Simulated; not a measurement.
## Geometry relaxation, with input and output: Ta

System: Ta (Im-3m, 1 atom in the cell).
Method: DFT r2SCAN, scalar-relativistic, plane waves, PAW, no spin polarisation.

The structure derives from a Materials Project entry.

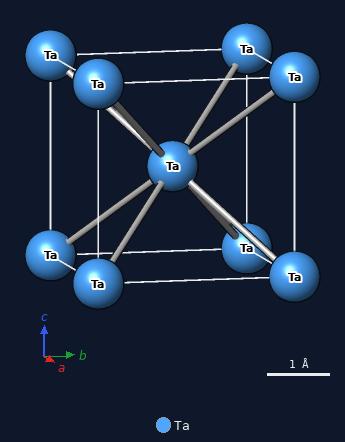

The input geometry (ball-and-stick view of the cell 2 times as large as that of the calculation, set on its symmetry axes, seen slightly off an axis). Near neighbours in the crystal (not all of them lie inside the picture): Ta has 8 Ta at 2.87 Å.

### Summary

- outcome: converged
- space group (tolerance 0.01 Å): Im-3m (229)
- electrons treated: 13
- free energy: −9944.3221 eV
- Fermi energy: 18.446 eV
- gap on the k-point mesh: none (metallic)
- pressure: −0.02 GPa
- final volume: 18.04 Å³
- largest force (length of the vector) at the end: under 0.001 eV/Å
- final cell: a = 2.862 Å, b = 2.862 Å, c = 2.862 Å, α = 109.47°, β = 109.47°, γ = 109.47°
- hardware: 1 thread of Intel Xeon @ 2.50GHz (Skylake/Cascade Lake), 192 GiB of memory available, shared host
- wall time: 31 s
- peak memory: 0.46 GiB

Spin–orbit coupling is left out, which matters for Ta.

### Input
```yaml
crystal:
  lattice:
    - [-1.6549278069, 1.6549278069, 1.6549278069]
    - [1.6549278069, -1.6549278069, 1.6549278069]
    - [1.6549278069, 1.6549278069, -1.6549278069]
  atoms:
    - { symbol: Ta, position: [0.0, 0.0, 0.0] }
basis:
  ecutwfc: 500
kpoints:
  mp_grid: { grid: [18, 18, 18] }
hamiltonian:
  xc: r2scan
scf:
  occupations: { method: gaussian, width: 0.1 }
output:
  forces: true
  stress: true
  eigenvalues: true
  write_density: true
  write_potential: true
  elf: true
  volumetric_format: npy
relax:
  adjacent_minimum: "off"
  f_tol: 0.005
  max_steps: 80
  cell: { stress_tol: 0.05 }
```

Command:
```bash
dft run input.yaml --threads 1 --pin off --max-ram 2560MiB --backend cpu --events-out ev --progress --plain --runs-dir out
```

### What the program printed
```
Engine: dft, x86_64-unknown-linux-gnu
Pseudopotentials: kind: paw
Pseudopotential: Ta, paw, valence charge 13, recommended cutoff 500 eV (meta_gga), Ta.paw
Functional definition: r2SCAN
  parameter k0 = 0.174
  parameter k1 = 0.065
  parameter a1 = 4.9479
  exchange = r2scan_x(k0 = k0, k1 = k1, a1 = a1)
  correlation = r2scan_c
Crystal: 1 atoms, lattice volume = 18.130 Å³
Basis set: ecut = 500 eV, 459 PW (Γ), exchange–correlation on 96×96×96 points (64 copies of the dense FFT grid, shifted against one another)
Bands: 11, of which v1, the nominal top of the filled ones, is band 7 counted from 1 (6 counted from 0)
Symmetry: 48 space group operations
Space group: Im-3m (ITA 229), of the structure as read, at distance tolerance 2.6e-5 Å
k-points: 195 of 5832
Non-local potential: Ta, projectors of the file, l = 0: 3, l = 1: 2, l = 2: 2, l = 3: 1
PAW form: soft (Blöchl's): semilocal exchange-correlation on the pseudo side does not see the compensation charge
PAW frozen core: Ta, regenerated for the run's functional (the file was generated under x = pbe(κ = 0.804, μ = 0.2195149727645171), c = pbe(β = 0.06672455060314922))
PAW one-centre angular grid: Ta, 590 points (default); XC on 160 Gauss nodes
Initial density: superposition of atomic densities (neutral atoms: chi_scale 0, normalization atom), corrected by the library's trained network
Initial wavefunctions: pseudopotential atomic-orbital guess
Functional: x = r2scan, c = r2scan; τ floored in thin density (d = 2e-4 eV/Å³)
SCF iter   1: F=—  HF=-9944.304244 eV  |F-HF|=—  |Δ(HF+E_count)|=         —  Δρ=6.07e-3  dr2=1.67e-3  dr2_τ=1.50e-2  ethr=1.77e-3  ⟨swp⟩=5.5  Hψ=12811  notcnv=0
preconditioner: auto → none  [metal: Δε(μ)=0.019 eV  Ē_g=8.702 eV  σ=0.100 eV  W_gap=0.11  n_scr=0 (ndim 8)  ℏωp=19.5 eV  f_vac=0.000  D(μ)=1.11/eV (n_scr^D=12)]
SCF iter   2: F=—  HF=-9944.321092 eV  |F-HF|=—  |Δ(HF+E_count)|=   1.68e-2  Δρ=3.52e-3  dr2=6.62e-4  dr2_τ=2.33e-4  ethr=1.28e-5  ⟨swp⟩=2.0  Hψ=4973  notcnv=0  defer=15
SCF iter   3: F=—  HF=-9944.321874 eV  |F-HF|=—  |Δ(HF+E_count)|=   7.82e-4  Δρ=3.56e-4  dr2=1.94e-5  dr2_τ=1.33e-5  ethr=5.09e-6  ⟨swp⟩=2.0  Hψ=3026  notcnv=0  defer=15
SCF iter   4: F=—  HF=-9944.321872 eV  |F-HF|=—  |Δ(HF+E_count)|=   2.75e-6  Δρ=1.53e-4  dr2=1.79e-6  dr2_τ=1.01e-6  ethr=1.49e-7  ⟨swp⟩=2.5  Hψ=3222  notcnv=0  defer=15
SCF iter   5: F=—  HF=-9944.321872 eV  |F-HF|=—  |Δ(HF+E_count)|=   7.94e-7  Δρ=8.89e-5  dr2=5.80e-7  dr2_τ=2.45e-7  ethr=1.38e-8  ⟨swp⟩=1.0  Hψ=2083  notcnv=0  defer=15
SCF iter   6: F=-9944.321873 eV  HF=-9944.321873 eV  |F-HF|=5.34e-9  |Δ(HF+E_count)|=   2.49e-7  Δρ=1.13e-5  dr2=1.08e-8  dr2_τ=6.54e-9  ethr=7.69e-10  ⟨swp⟩=7.4  Hψ=12554  notcnv=0
SCF 1 converged in 6 iterations: F = -9944.321873 eV  dr2 = 1.08e-8
  greatest PAW one-centre occupation: 0.998 electrons in one spin orbital (limit 2), on the Ta atom at site 0 (counted from 0), in its partial waves of l = 0
relax step   1: F+E_penalty+E_count = -9944.32187269 eV  Δ(F+E_penalty+E_count) = +0.000e0 eV  max|allowed force component| = 0.000e0 eV/Å  Δτ_max = 0.0000 Å  P = -0.963 GPa  Ω = 18.130 Å³  (6 SCF iters, dr2 threshold 1.00e-7 eV, accepted)
Crystal: 1 atoms, lattice volume = 17.787 Å³
Basis set: ecut = 500 eV, 429 PW (Γ), exchange–correlation on 96×96×96 points (64 copies of the dense FFT grid, shifted against one another)
Initial density: handed on by an earlier stage of this run
Initial wavefunctions: those handed on with the density
iter 1 solved again at ethr=1.50e-6 eV; its pass at ethr=3.10e-3 eV (dr2=1.96e-4 eV) is discarded
SCF iter   1: F=—  HF=-9944.313731 eV  |F-HF|=—  |Δ(HF+E_count)|=         —  Δρ=9.73e-4  dr2=1.51e-4  dr2_τ=4.28e-3  ethr=1.50e-6  ⟨swp⟩=2.3  Hψ=15293  notcnv=0
preconditioner: auto → none  [metal: Δε(μ)=0.033 eV  Ē_g=8.860 eV  σ=0.100 eV  W_gap=0.18  n_scr=0 (ndim 8)  ℏωp=19.7 eV  f_vac=0.000  D(μ)=1.08/eV (n_scr^D=12)]
SCF iter   2: F=—  HF=-9944.319885 eV  |F-HF|=—  |Δ(HF+E_count)|=   6.15e-3  Δρ=3.30e-4  dr2=6.04e-6  dr2_τ=5.76e-6  ethr=1.16e-6  ⟨swp⟩=2.1  Hψ=3431  notcnv=0
SCF iter   3: F=—  HF=-9944.319910 eV  |F-HF|=—  |Δ(HF+E_count)|=   2.56e-5  Δρ=1.88e-4  dr2=1.92e-6  dr2_τ=5.76e-7  ethr=4.65e-8  ⟨swp⟩=2.3  Hψ=3138  notcnv=0
SCF iter   4: F=-9944.319917 eV  HF=-9944.319917 eV  |F-HF|=3.97e-9  |Δ(HF+E_count)|=   6.39e-6  Δρ=5.17e-6  dr2=2.30e-9  dr2_τ=3.90e-9  ethr=7.69e-10  ⟨swp⟩=8.1  Hψ=15194  notcnv=0
SCF 2 converged in 4 iterations: F = -9944.319917 eV  dr2 = 2.30e-9
relax step   2: F+E_penalty+E_count = -9944.31991668 eV  Δ(F+E_penalty+E_count) = +1.956e-3 eV  max|allowed force component| = 0.000e0 eV/Å  Δτ_max = 0.0000 Å  P = +2.972 GPa  Ω = 17.787 Å³  energy of the carried Pulay correction = +1.318e-4 eV  (4 SCF iters, dr2 threshold 1.00e-7 eV, rejected (line search))
Crystal: 1 atoms, lattice volume = 18.045 Å³
iter 1 solved again at ethr=8.78e-7 eV; its pass at ethr=3.10e-3 eV (dr2=1.14e-4 eV) is discarded
SCF iter   1: F=—  HF=-9944.318506 eV  |F-HF|=—  |Δ(HF+E_count)|=         —  Δρ=7.45e-4  dr2=8.89e-5  dr2_τ=2.47e-3  ethr=8.78e-7  ⟨swp⟩=2.4  Hψ=15321  notcnv=0
preconditioner: auto → none  [metal: Δε(μ)=0.049 eV  Ē_g=8.737 eV  σ=0.100 eV  W_gap=0.26  n_scr=0 (ndim 8)  ℏωp=19.5 eV  f_vac=0.000  D(μ)=1.11/eV (n_scr^D=12)]
SCF iter   2: F=—  HF=-9944.322151 eV  |F-HF|=—  |Δ(HF+E_count)|=   3.64e-3  Δρ=2.50e-4  dr2=3.55e-6  dr2_τ=2.87e-6  ethr=6.84e-7  ⟨swp⟩=2.0  Hψ=3425  notcnv=0
SCF iter   3: F=—  HF=-9944.322164 eV  |F-HF|=—  |Δ(HF+E_count)|=   1.37e-5  Δρ=1.40e-4  dr2=1.09e-6  dr2_τ=3.27e-7  ethr=2.73e-8  ⟨swp⟩=3.0  Hψ=3457  notcnv=0
SCF iter   4: F=—  HF=-9944.322167 eV  |F-HF|=—  |Δ(HF+E_count)|=   2.91e-6  Δρ=6.70e-6  dr2=3.77e-9  dr2_τ=5.93e-9  ethr=8.38e-9  ⟨swp⟩=2.0  Hψ=3201  notcnv=0
SCF iter   5: F=—  HF=-9944.322167 eV  |F-HF|=—  |Δ(HF+E_count)|=   1.99e-9  Δρ=2.29e-6  dr2=6.28e-10  dr2_τ=1.73e-11  ethr=2.90e-11  ⟨swp⟩=2.6  Hψ=3469  notcnv=0
SCF iter   6: F=—  HF=-9944.322167 eV  |F-HF|=—  |Δ(HF+E_count)|=  2.55e-10  Δρ=6.58e-7  dr2=3.90e-11  dr2_τ=5.57e-12  ethr=4.83e-12  ⟨swp⟩=2.5  Hψ=3235  notcnv=0
SCF iter   7: F=-9944.322167 eV  HF=-9944.322167 eV  |F-HF|=1.09e-11  |Δ(HF+E_count)|=  3.82e-11  Δρ=2.41e-7  dr2=5.56e-12  dr2_τ=8.73e-13  ethr=1.00e-12  ⟨swp⟩=5.6  Hψ=7785  notcnv=0
SCF 3 converged in 7 iterations: F = -9944.322167 eV  dr2 = 5.56e-12
relax step   3: F+E_penalty+E_count = -9944.32216730 eV  Δ(F+E_penalty+E_count) = -2.946e-4 eV  max|allowed force component| = 0.000e0 eV/Å  Δτ_max = 0.0000 Å  P = -0.019 GPa  Ω = 18.045 Å³  energy of the carried Pulay correction = +3.249e-5 eV  (7 SCF iters, accepted)
Initial wavefunctions: pseudopotential atomic-orbital guess (no wavefunctions were taken with the density)
iter 1 solved again at ethr=2.18e-8 eV; its pass at ethr=3.10e-3 eV (dr2=2.83e-6 eV) is discarded
SCF iter   1: F=—  HF=-9944.322135 eV  |F-HF|=—  |Δ(HF+E_count)|=         —  Δρ=1.18e-5  dr2=2.74e-9  dr2_τ=2.92e-8  ethr=2.18e-8  ⟨swp⟩=3.4  Hψ=19144  notcnv=0
preconditioner: auto → none  [metal: Δε(μ)=0.036 eV  Ē_g=8.742 eV  σ=0.100 eV  W_gap=0.20  n_scr=0 (ndim 8)  ℏωp=19.5 eV  f_vac=0.000  D(μ)=1.11/eV (n_scr^D=12)]
SCF iter   2: F=—  HF=-9944.322135 eV  |F-HF|=—  |Δ(HF+E_count)|=   3.18e-7  Δρ=5.84e-6  dr2=6.58e-10  dr2_τ=9.29e-10  ethr=2.11e-11  ⟨swp⟩=2.5  Hψ=3460  notcnv=0
SCF iter   3: F=-9944.322135 eV  HF=-9944.322135 eV  |F-HF|=5.46e-12  |Δ(HF+E_count)|=  8.42e-10  Δρ=2.47e-7  dr2=3.20e-12  dr2_τ=9.99e-13  ethr=1.00e-12  ⟨swp⟩=4.4  Hψ=10515  notcnv=0
SCF 4 converged in 3 iterations: F = -9944.322135 eV  dr2 = 3.20e-12
relax step   4: F+E_penalty+E_count = -9944.32213465 eV  Δ(F+E_penalty+E_count) = +3.264e-5 eV  max|allowed force component| = 0.000e0 eV/Å  Δτ_max = 0.0000 Å  P = -0.020 GPa  Ω = 18.045 Å³  stress off target by 1.96e-2 GPa  SCF on the basis re-selected at this cell (its energy is not comparable with the rows above)  (3 SCF iters)
```

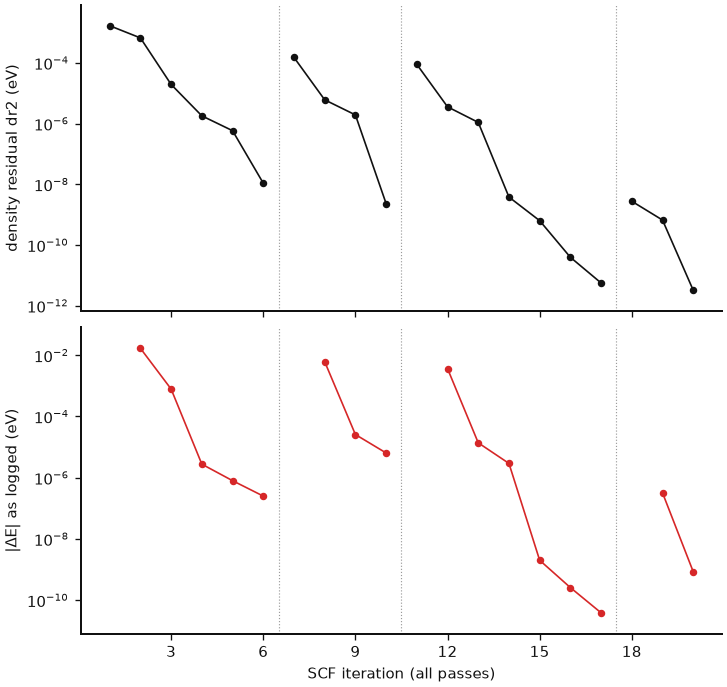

Convergence of the self-consistent field: density residual dr2 and size of the energy change against the SCF iteration. The dotted lines part the SCF passes of the relaxation: geometry steps, rejected trials and re-solves on a re-selected basis. The passes take 6, 4, 7 and 3 iterations.

```
basis re-selected at this cell: Δ(F+E_penalty+E_count) = +3.264e-5 eV, ΔP = -0.001 GPa vs the last step (what re-selecting the basis moved, of the pressure what is left beyond the Pulay correction that the steps carried, after the strain that the cell walked since its last selection, with what the two solves' SCF thresholds leave and, on support functions, any second-order correction that the steps lacked; it is no measure of the basis error at this ecutwfc). This SCF's stress stands 1.96e-2 GPa from its target on what of the cell is left free (relax.cell.stress_tol is 5.00e-2 GPa) and its largest allowed force component is 0.00e0 eV/Å (relax.f_tol is 5.00e-3 eV/Å): within both
SCF converged after 3 iterations
Free energy (F): -9944.322135 eV
Harris-Foulkes:  -9944.322135 eV  (|F-HF|=5.46e-12)
Internal energy: -9944.316600 eV  (E = F + TS)
E sigma→0 (E₀):  -9944.319367 eV
Entropy (-TS):   -0.005535 eV (-5.535 meV/atom)
Fermi energy:    18.446106 eV
--- Per-component energies (eV) ---
  E_band       = -116.981080
  E_kinetic    = 366.936681
  E_local      = -548.669977  (includes V_loc(G=0)·N_el)
  E_nonlocal   = 14.996850
  E_hartree    = 190.540074
  E_xc         = -204.402965
  E_vxc        = -222.056656  (∫ρ·V_xc dr)
  E_paw        = -8423.003583  (= ΣΔE_a)
  E_vpaw       = -120.489510  (= ΣTr[D̂ρ^β])
  E_aug_tail   = 0.000085  (compensation charges beyond the density's cutoff)
  E_vtau       = 11.221334  (kinetic-family band-sum trace: ∫τ·v_τ [+ j·A + Jᵃ·Aᵃ] dr)
  E_ewald      = -1339.957487
  E_core_change = -0.756280  (= ΣΔE_core)
  E_smearing   = -0.005535  (= −TS)
  E_closure    = 0.000000  (closes the sum)
  Σ components = -9944.322135   (vs F -9944.322135, Δ=0.00e0)
--- Forces (eV/Å), atoms counted from 1 ---
  atom   1  Ta    -0.00000000    -0.00000000     0.00000000
  max |Σ_I F_I| component: 1.64e-32 eV/Å
--- Stress (GPa, compression-positive) ---
       -0.019648       0.000000       0.000000
        0.000000      -0.019648       0.000000
        0.000000       0.000000      -0.019648
  P = ⅓ Tr σ = -0.0196 GPa (-0.196 kbar)
--- Band table (eV; the first three rows and the last of 195) ---
  k-point 0: bands = ["-50.4601", "-15.7273", "-15.7273", "-15.7273", "10.1578", "19.2870", "19.2870", "19.2870", "22.7671", "22.7671", "33.7184"]
  k-point 1: bands = ["-50.4563", "-15.7675", "-15.7395", "-15.7275", "10.3011", "19.1912", "19.2582", "19.4266", "22.6073", "22.7657", "33.8483"]
  k-point 2: bands = ["-50.4454", "-15.8821", "-15.7747", "-15.7281", "10.7164", "18.9278", "19.1389", "19.8410", "22.2732", "22.7701", "34.1758"]
  k-point 194: bands = ["-50.2413", "-16.5775", "-16.5775", "-16.5775", "14.5139", "14.5139", "25.5429", "25.5429", "25.5429", "27.3967", "27.3967"]
--- Relaxed structure (3 steps of the walk, 2 accepted, 1 SCFs on fresh bases) ---
  F+E_penalty+E_count = -9944.32213465 eV   max|allowed force component| = 0.000e0 eV/Å   (the final SCF, on the basis selected at the relaxed cell)
  cell:  # Å, volume = 18.0448 Å³
    - [-1.6523323631794746, 1.6523323631794746, 1.6523323631794746]
    - [1.6523323631794746, -1.6523323631794746, 1.6523323631794746]
    - [1.6523323631794746, 1.6523323631794746, -1.6523323631794746]
  atoms:
    - { symbol: Ta, position: [0.0, 0.0, 0.0] }
```

### Trajectory as extended XYZ (Å, eV, eV/Å), 4 frames, from step=1 to step=4
```
1
Lattice="-1.6549 1.6549 1.6549 1.6549 -1.6549 1.6549 1.6549 1.6549 -1.6549" Properties=species:S:1:pos:R:3:forces:R:3 step=1 energy=-9944.32187 pressure_GPa=-0.96
Ta    0.0000    0.0000    0.0000    0.0000   0.0000   0.0000
1
Lattice="-1.6444 1.6444 1.6444 1.6444 -1.6444 1.6444 1.6444 1.6444 -1.6444" Properties=species:S:1:pos:R:3:forces:R:3 step=2 energy=-9944.31992 pressure_GPa=2.97 accepted=F
Ta    0.0000    0.0000    0.0000    0.0000   0.0000   0.0000
1
Lattice="-1.6523 1.6523 1.6523 1.6523 -1.6523 1.6523 1.6523 1.6523 -1.6523" Properties=species:S:1:pos:R:3:forces:R:3 step=3 energy=-9944.32217 pressure_GPa=-0.02
Ta    0.0000    0.0000    0.0000    0.0000   0.0000   0.0000
1
Lattice="-1.6523 1.6523 1.6523 1.6523 -1.6523 1.6523 1.6523 1.6523 -1.6523" Properties=species:S:1:pos:R:3:forces:R:3 step=4 energy=-9944.32214 pressure_GPa=-0.02
Ta    0.0000    0.0000    0.0000    0.0000   0.0000   0.0000
```

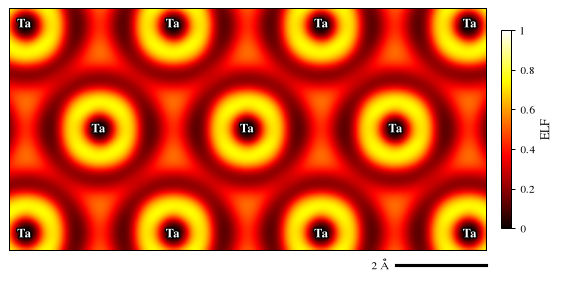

Electron localisation function on the (11̄0) plane of the conventional cell. Ta–Ta (2.86 Å): the ELF is about 0.30 at the midpoint; no shared electron pair. The ELF has a maximum of about 0.50 in the space between the atoms. The strong features right at Ta lie inside the PAW spheres (semicore, d or f shells) and say nothing about bonding. The fields are those of the smooth PAW valence density.

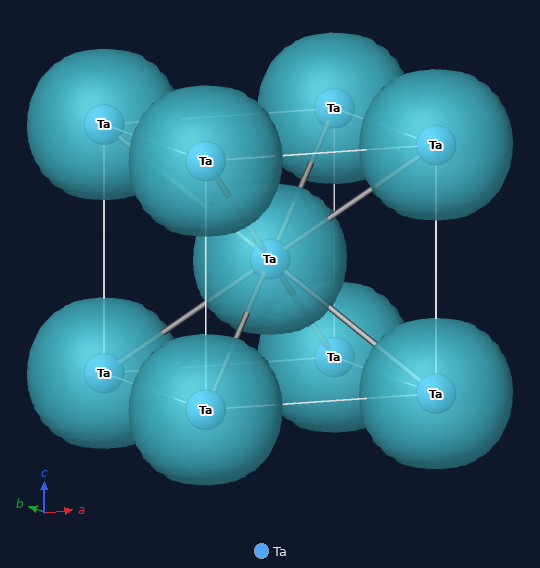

Isosurface of the valence pseudo-density at 0.6 e/Å³ (cyan), seen slightly off an axis. Sticks mark near contacts. The outline is the cell set on symmetry axes. At this value the density breaks into separate islands; it holds about 70 % of the electrons treated as valence (semicore included). It is pinched off along the Ta–Ta (2.86 Å) contacts. On the grid the lowest density along these lines, outside the cores, is 0.3 e/Å³ (Ta–Ta, 2.86 Å).

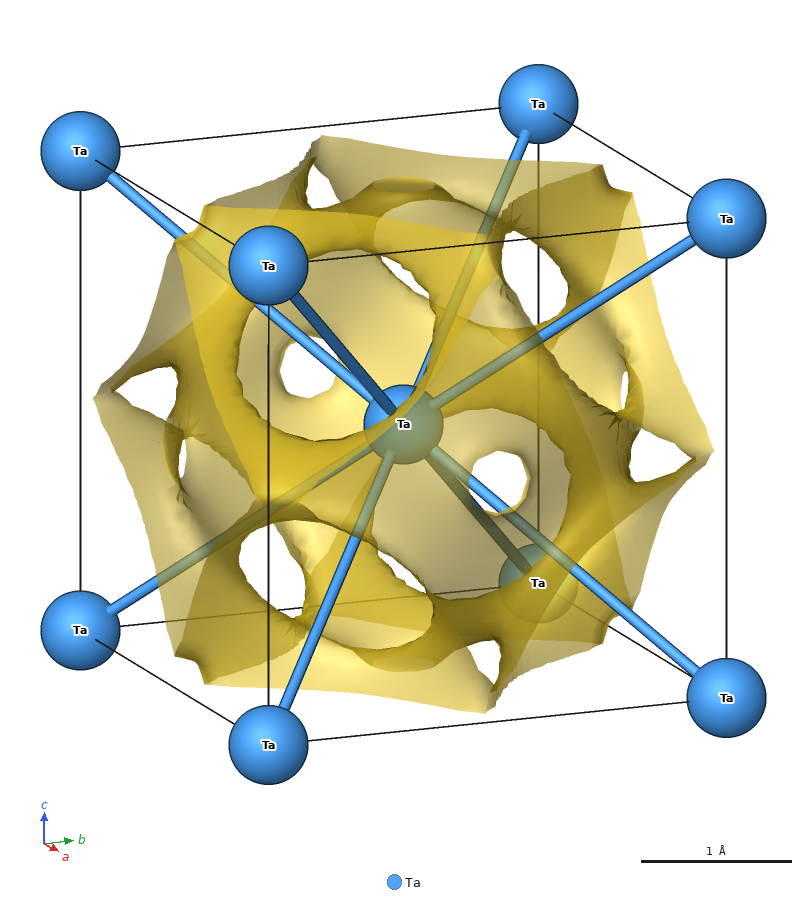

Isosurface of the electron localisation function at 0.45 (yellow), seen slightly off an axis. Core shells and regions of very low density are left out. Sticks mark near contacts. The outline is the cell set on symmetry axes. Values along some short contacts: Ta–Ta (2.86 Å): the ELF is about 0.30 at the midpoint; no shared electron pair.
